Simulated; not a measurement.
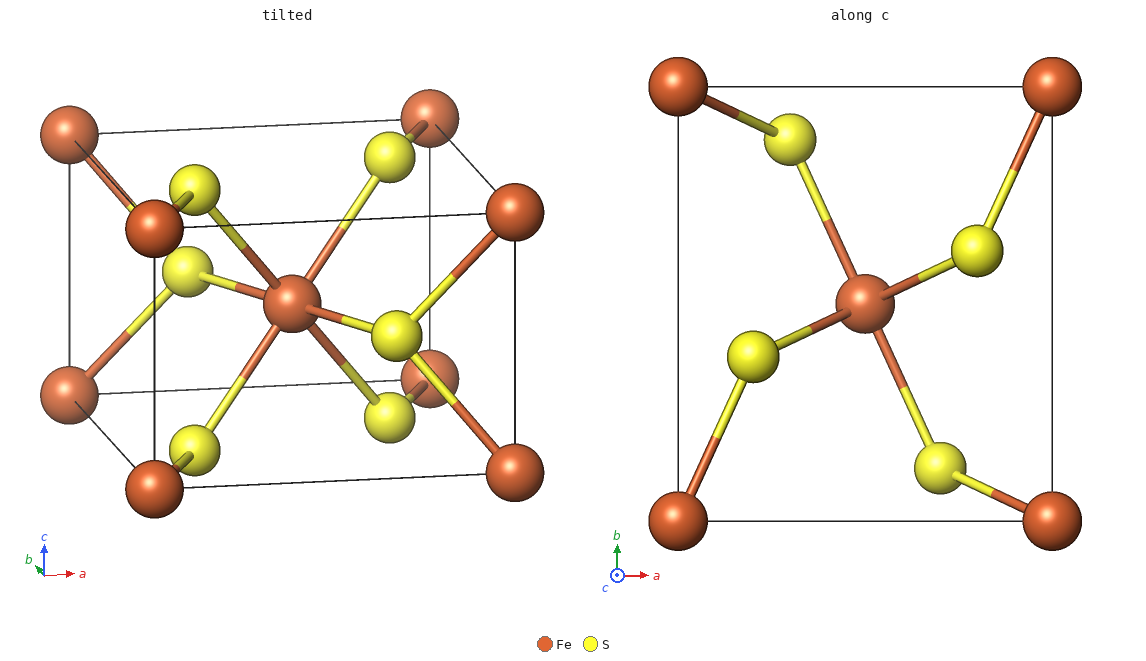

Ball-and-stick drawing of the structure, looking slightly off an axis and along the c axis. One conventional unit cell is outlined, and atoms on its boundary appear in each equivalent place.

FeS2, space group Pnnm (No. 58), a = 4.651 Å, b = 5.401 Å, c = 3.379 Å, α = 90.00°, β = 90.00°, γ = 90.00°. Its origin is a structure listed in the Materials Project. The cell was then strained or its atoms displaced on purpose. A calculation with the program used it as input.

This one geometry was computed with an electronic-structure code (DFT, plane waves, PAW) at three levels of theory: r2SCAN, PBE and HSE06. It was relaxed with r2SCAN and then strained.

> How does the band gap change with the level of theory?

PBE: a gap of 0.56 eV, indirect; r2SCAN: a gap of 1.03 eV, indirect; HSE06: a gap of 2.08 eV, indirect.

> Collect the results in a table.

| level | cutoff (eV) | k-mesh of the run's cell | gap (eV) | pressure (GPa) |
| --- | --- | --- | --- | --- |
| r2SCAN | 500 | 6×6×8 | 1.03 | -6.5 |
| PBE | 420 | 6×6×8 | 0.56 | -5.6 |
| HSE06 | 420 | 4×4×4 | 2.08 | -6.8 |

Gaps are taken on the k-mesh or band path of each run.

Wall-clock times with 6 atoms in the input: PBE single point, 4 s; r2SCAN single point, 7.8 s; HSE06 single point, 83 s. They ran on 4 threads of Intel Xeon Platinum 8488C (Sapphire Rapids). The times give a sense of scale, and aren't a controlled comparison. The hosts were shared, so the times are rough. The program was a development build.
